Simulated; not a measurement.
SnO2

Input

```
crystal:
  lattice:
    a: 3.23057562
    b: 3.23057562
    c: 10.790562
    alpha: 90.0
    beta: 90.0
    gamma: 120.0
  space_group: 194
  atoms:
    - { symbol: Sn, position: [0.0, 0.0, 0.5] }
    - { symbol: O, position: [0.6666666666666666, 0.3333333333333333, 0.405862] }
kpoints:
  mp_grid:
    grid: [6, 6, 2]
scf:
  occupations:
    method: fixed
output:
  write_density: true
  write_potential: true
  volumetric_format: npy
  elf: true
  forces: true
  stress: true
  eigenvalues: true
```

Run with:

```sh
python scf.py
```

Below, planes, directions and counts refer to the conventional cell (a = 3.23 Å, b = 3.23 Å, c = 10.79 Å, α = 90.00°, β = 90.00°, γ = 120.00°).

Space group P6₃/mmc; a structure from a database of computed crystals, not necessarily the ambient phase.

The calculation used DFT PBE, plane waves, PAW.

Question: What will maps of the valence pseudo-density and electron localisation function show?

Answer: Sn–O (2.12 Å): ρ at the midpoint is about 0.6 e/Å³; the ELF peaks at about 0.80 in the valence shell of O, 0.6 Å from its nucleus, and is about 0.25 at the midpoint: no shared electron pair shows on this line.

Question: Does the calculation give a band gap?

Answer: It is gapped, with a Kohn–Sham gap of 2.1 eV on the k-point mesh, an upper bound to the gap of this method.

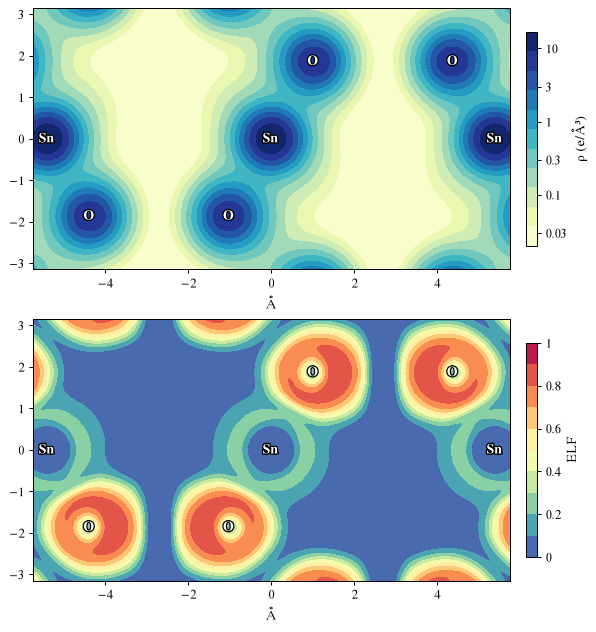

Computed valence pseudo-density and electron localisation function on the (110) plane of the conventional cell, in this order. 

Core electrons are frozen (PAW), and the valence fields are smoothed inside the atomic spheres.

The run behind this (6 atoms in its input) took 1.6 s (wall time) on one thread (processor not recorded). The program was a development build.
